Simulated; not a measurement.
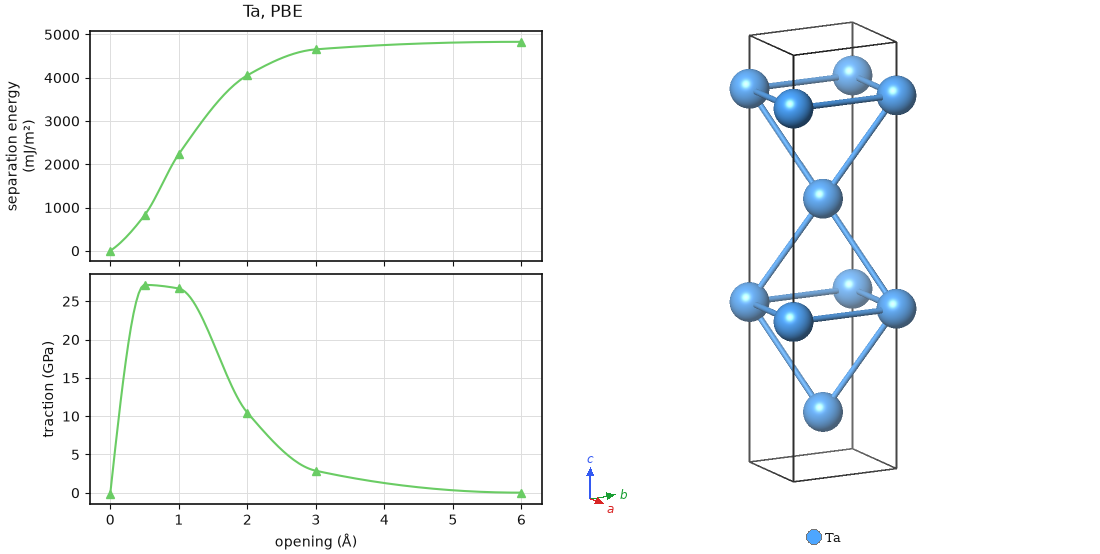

The plot gives the computed separation energy and traction against opening for Ta, space group Im-3m (No. 229). The cell is drawn beside the plot.

Starting cell:
```xyz
4
Lattice="-1.6594 1.6594 -1.6594 -1.6594 -1.6594 1.6594 0.0000 6.6376 6.6376" Properties=species:S:1:pos:R:3 pbc="T T T"
Ta    0.0000    5.8079    5.8079
Ta   -1.6594    0.8297    0.8297
Ta    0.0000    2.4891    2.4891
Ta   -1.6594    4.1485    4.1485
```

Method: rigid opening of a crystal across a plane by lengthening cell vector c along the normal, one cut a cell, unrelaxed, by plane-wave density functional theory with PAW datasets, free energies less that of the undisturbed cell; scalar-relativistic. Level: PBE, no spin polarisation.

- wave cutoff: 420 eV
- k mesh: 22×22×7
- occupations: Gaussian
- smearing width: 0.15 eV
- k shift: (0, 0, 0) (mesh steps)
- start: relaxed
- height of the cut: 0 (fraction of cell vector c)

**What work of separation does the curve reach?**

The energy levels off at about 4830 mJ/m², the work of separating the two rigid halves, or 2410 mJ/m² for each new face on average.

**How does the separation energy vary with opening?**

It rises from 0.0 mJ/m² at opening 0.0 Å to 4829.4 mJ/m² at 6.0 Å.

The computed values:

```tsv
opening (Å)	separation energy (mJ/m²)	traction (GPa)
0.0	0.0	-0.14
0.5	820.1	27.13
1.0	2234.0	26.66
2.0	4054.1	10.47
3.0	4655.3	2.88
6.0	4829.4	0.02
```

Run times: 6 of the runs behind this (PBE single point; inputs of 4 atoms) took 51 to 96 s of wall time each (median 65 s), on 2 threads of Intel Xeon at 2.5 GHz (Skylake/Cascade Lake). Launch command: `dft run input.yaml --threads 2 --pin off --max-ram 5120MiB --backend cpu --events-out ev --progress --plain --runs-dir out`. The hosts were shared, so the times are rough. The program was a development build.
